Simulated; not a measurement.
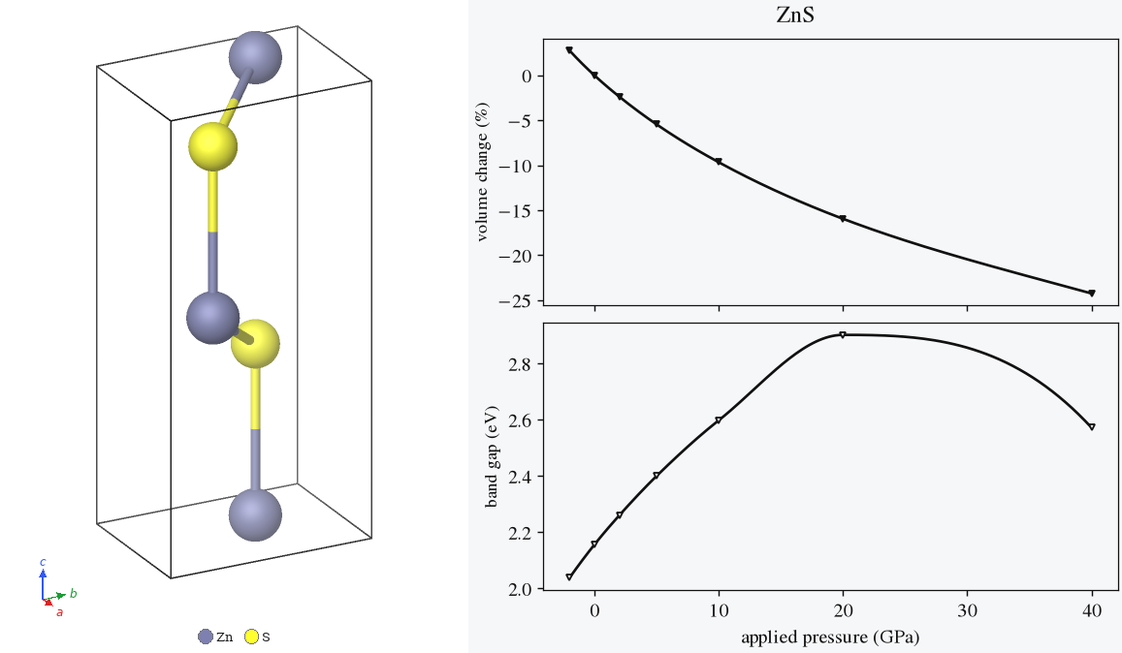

Plotted: volume change and band gap against applied pressure for ZnS, space group P6_3mc (No. 186). The conventional cell is drawn beside the plot.

The given structure:
```yaml
crystal:
  lattice:
    - [3.78190, 0.00000, 0.00000]
    - [-1.89100, 3.27520, 0.00000]
    - [0.00000, 0.00000, 6.20710]
  atoms:
    - { symbol: Zn, position: [0.33333, 0.66667, 0.00040] }
    - { symbol: Zn, position: [0.66667, 0.33333, 0.50040] }
    - { symbol: S, position: [0.33333, 0.66667, 0.37460] }
    - { symbol: S, position: [0.66667, 0.33333, 0.87460] }
```

How it was computed, with an electronic-structure code: volume, enthalpy and cell of a crystal along a series of hydrostatic pressures at zero temperature, keeping its symmetry; changes are against the given cell; the k mesh follows the cell and the gap; plane waves with PAW datasets, Γ-centred k mesh. Level: PBEsol, no spin polarisation.

| setting | value |
| --- | --- |
| wave cutoff | 420 eV |
| occupations | Gaussian |
| k mesh at zero pressure | 12×12×6 |
| smearing width at zero pressure | 0.02 eV |

Question: What does the volume change do across the range?

Answer: It falls from 2.76 % at applied pressure −2 GPa to −24.25 % at 40 GPa.

Question: How does the band gap respond?

Answer: It stays open and runs from 2.038 eV at applied pressure −2 GPa to 2.572 eV at 40 GPa, with its largest value, 2.902 eV, at 20 GPa.

Cost: 7 timed runs behind this (inputs of 4 atoms) took 53 to 66 s of wall time each (median 60 s), on one thread of Arm Neoverse V1. For example: PBEsol cell relaxation, 66 s. Launch command: `dft run input.yaml --threads 1 --pin off --max-ram 2560MiB --backend cpu --events-out ev --progress --plain --runs-dir out`. The hosts were shared, so the times are rough. The program was a development build.
